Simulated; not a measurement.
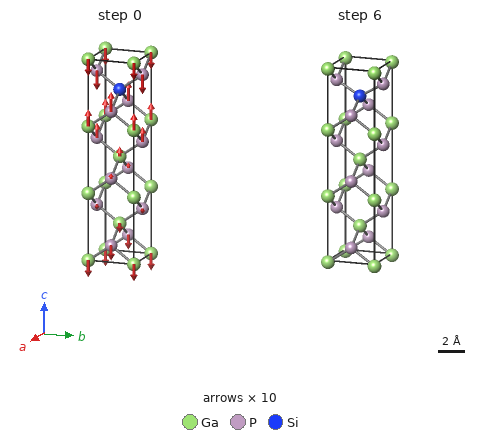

The structure of solid Ga₅SiP₆ (set up in P-4m2) before (left) and after (right) a relaxation, at one scale. The red arrows give the displacements (the part carried along by the change of the cell is left out), 10 times their true length.

A ball-and-stick model of the cell of the calculation, seen slightly off an axis.

Case: superlattice of 5 and 1 planes along [0 0 1].

Theory: DFT PBEsol, scalar-relativistic, plane waves, PAW.

Input
```yaml
crystal:
  lattice:
    - [3.8255635865, 0.0, 0.0]
    - [0.0, 3.8255635865, 0.0]
    - [0.0, 0.0, 16.2304917231]
  atoms:
    - { symbol: Ga, position: [0.0, 0.0, 0.0] }
    - { symbol: Ga, position: [0.5, 0.5, 0.1666666667] }
    - { symbol: P, position: [1.0, 0.5, 0.0833333333] }
    - { symbol: P, position: [0.5, 0.0, 0.25] }
    - { symbol: Ga, position: [0.0, 0.0, 0.3333333333] }
    - { symbol: Ga, position: [0.5, 0.5, 0.5] }
    - { symbol: P, position: [1.0, 0.5, 0.4166666667] }
    - { symbol: P, position: [0.5, 0.0, 0.5833333333] }
    - { symbol: Ga, position: [0.0, 0.0, 0.6666666667] }
    - { symbol: Si, position: [0.5, 0.5, 0.8333333333] }
    - { symbol: P, position: [1.0, 0.5, 0.75] }
    - { symbol: P, position: [0.5, 0.0, 0.9166666667] }
basis:
  ecutwfc: 420
kpoints:
  mp_grid: { grid: [10, 10, 4] }
hamiltonian:
  xc: pbesol
scf:
  occupations: { method: gaussian, width: 0.1 }
output:
  forces: true
  stress: true
  eigenvalues: true
  populations: true
relax:
  adjacent_minimum: "off"
  f_tol: 0.01
  max_steps: 45
  cell: { stress_tol: 0.05 }
```

Command:
```bash
dft run input.yaml --threads 2 --pin off --max-ram 5120MiB --backend cpu --events-out ev --progress --plain --runs-dir out
```

What changed between the two?

After 5 accepted moves (6 points after the start) the energy has fallen by 0.223 eV per cell of the calculation. Largest force component: 1 eV/Å at the start, 0.00096 eV/Å at the end. Pressure: −0.08 GPa at the start and 0.00 GPa at the end. The SCF was repeated once at an unchanged geometry on a basis and grid sized afresh for the cell, which shifted the energy by 0.5 meV per cell of the calculation at most. The largest moves relative to the cell, 0.16 Å, are those of P11 and P12. P11 goes along +c. Largest moves by element: P 0.16 Å, Ga 0.14 Å. Si stays in place. The drawn cell changes at constant volume: a = b 3.826 → 3.903 Å (+2.0 %), c 16.230 → 15.603 Å (−3.9 %). Among the contacts that change: Si10–P11 2.343 → 2.261 Å, Ga2–P3 2.343 → 2.368 Å, Ga1–P12 2.343 → 2.357 Å, Ga1–P3 2.343 → 2.354 Å. Among the angles between lasting bonds that change: P11–Si10–P11 109.5° → 119.3°, Si10–P12–Si10 109.5° → 119.3°, P11–Si10–P12 109.5° → 104.8°. The space group stays P-4m2 (No. 115). The run took 8.1 min on 2 threads of AMD EPYC 7R43 64-Core Processor (Zen 3), with other jobs on the host, peak memory 1.1 GiB.
